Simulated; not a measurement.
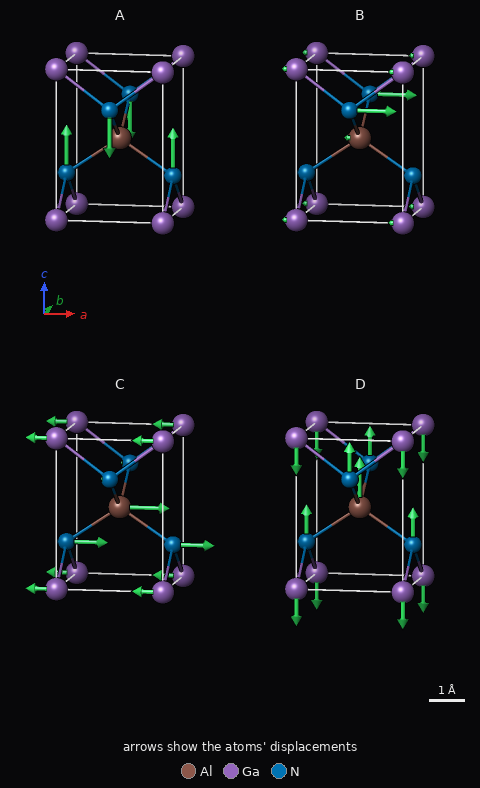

Four optical modes of crystalline AlGaN2 at the zone centre, in no order (one member of each degenerate set). The green arrows give the relative displacements of the atoms. Style: ball-and-stick. Shown: the cell of the calculation, slightly off an axis.

Level of theory: DFT PBE, scalar-relativistic, plane waves, PAW. Set-up: plane-wave cutoff 420 eV; k-point mesh 8 × 8 × 6; occupations fixed; no spin polarisation.

Frequencies are those without the non-analytic (LO–TO) term.

### Rank the modes by frequency, softest first.

C (250 cm⁻¹), D (426 cm⁻¹), B (552 cm⁻¹), A (672 cm⁻¹). C, E: All motion is along a; it mainly bends the Al–N, Ga–N bonds; the kinetic energy is shared as Al 47 %, Ga 36 %, N 17 %. D, B₂: The Al and N sublattices move against the Ga sublattice, along c; the kinetic energy is shared as Ga 43 %, Al 36 %, N 21 %. B, E: All motion is along a; it stretches the Ga–N bonds (1.97 Å); the kinetic energy is shared as N 87 %, Ga 8 %, Al 5 %. A, A₁: The Al and Ga atoms stay at rest; all motion is along c; atoms of one kind move against one another, with no net shift of their sublattice.

The PBE phonon run behind this needed 3.8 min on one thread of Intel Xeon 6975P-C (Granite Rapids), with a peak memory of 0.95 GiB. The command was `dft run input.yaml --threads 1 --pin off --max-ram 2560MiB --backend cpu --events-out ev --progress --plain --runs-dir out`. The host was shared, so the time is rough. The program was a development build.
